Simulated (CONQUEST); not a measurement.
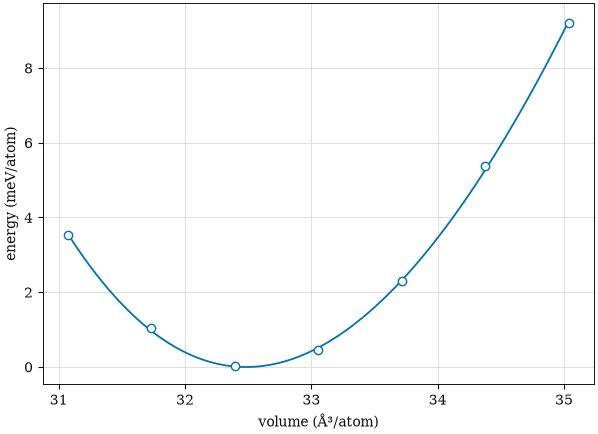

The plot gives the computed energy against volume.

Computed with CONQUEST 1.3: DFT in numerical atomic orbitals with pseudopotentials, no spin polarisation; energies at scaled volumes of the given cell, shape and fractions fixed, counted from the fit's minimum, third-order Birch-Murnaghan fit. Level: PBE.

**For which of these solids was it computed?**
A. ScAs, Fm-3m (No. 225)
B. LaTe, Fm-3m (No. 225)
C. KBr, Pm-3m (No. 221)
D. Cu, Fm-3m (No. 225)

C, KBr: energy from 0.02 meV/atom to 9.21 meV/atom, V0 32.48 Å³/atom, B0 17.1 GPa. The others give: LaTe, energy from 0.04 meV/atom to 86.96 meV/atom, V0 35.25 Å³/atom, B0 48.2 GPa; Cu, energy from 0.29 meV/atom to 34.41 meV/atom, V0 12 Å³/atom, B0 136 GPa; ScAs, energy from 0.30 meV/atom to 35.98 meV/atom, V0 20.72 Å³/atom, B0 87.6 GPa.

For Cu, limits of the calculation: small atomic basis.

For LaTe, limits of the calculation: the fit and the printed pressures don't fully agree, or the minimum lies near the end of the range.

Cost: 4 timed runs behind this (PBE equation of state) needed 6.8 to 13 min of wall time each, on one thread of various Intel Xeon processors. The hosts were shared with other jobs.
